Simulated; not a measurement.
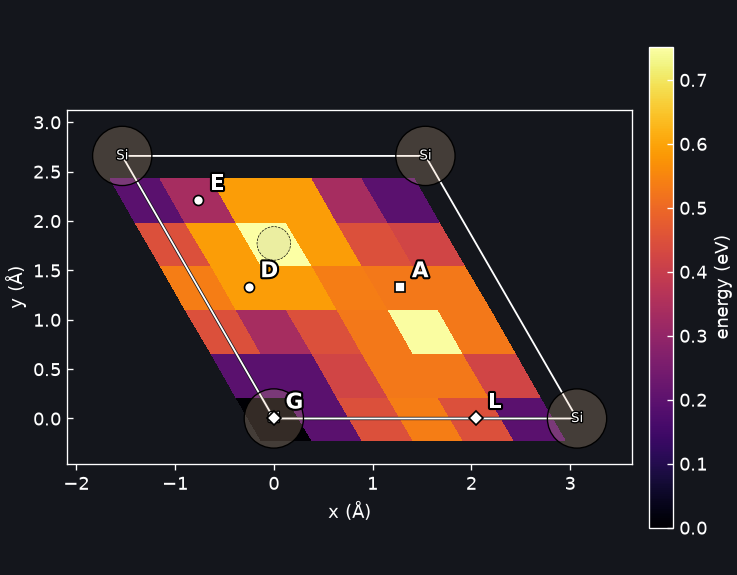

O on a SiC(001) slab cut from the P6_3mc phase, its upper half relaxed before the scan (32 atoms of substrate and one adsorbate in a 2 × 2 cell). O is moved over the surface cell at a fixed height above a rigid substrate; the origin of the map has the adsorbate above Si29; the height is held at 2.50 Å. Places are given modulo a cell vector. The map is drawn in real space over the plane of the surface. The grid has 6 × 6 points; 10 points were computed and 26 follow by symmetry. Places are given in fractions of the 1 × 1 surface cell. All energies are given in eV relative to the lowest grid point. Energies and slopes of some neighbouring points disagree (a jump in structure or state, or too coarse a mesh). The magnetic moment jumps between some neighbouring points. At a fixed height the lowest place need not be the adsorption site. The calculation used DFT PBE+D3(BJ), scalar-relativistic, plane waves, PAW. Settings: cutoff 420 eV, k-mesh 6×6×1, gaussian smearing 0.05 eV, spin-polarised.

Drawn: one coloured cell a grid point, labelled circles for the atoms of the top layer and small ones for the second layer, the outline of one cell of the plane, lettered points.

**Is D the lowest point of the computed grid?**

No. D lies 0.588 eV above the lowest grid point, which is at the top site over a surface Si atom, (0/6, 0/6) of the cell vectors.

**Rank the lettered points by energy, lowest first.**

G (0.000 eV), E (0.337 eV), L (0.449 eV), A (0.527 eV), D (0.588 eV).

PAW datasets: the set soft_1.

Time and hardware: the run behind this (33 atoms in its input) took 30 min of wall time on 4 threads of Intel Xeon 6975P-C (Granite Rapids). Launch command: `dft run input.yaml --threads 4 --pin off --max-ram 12288MiB --backend cpu --events-out ev --progress --plain --runs-dir out`. The host was shared, and the program was a development build.
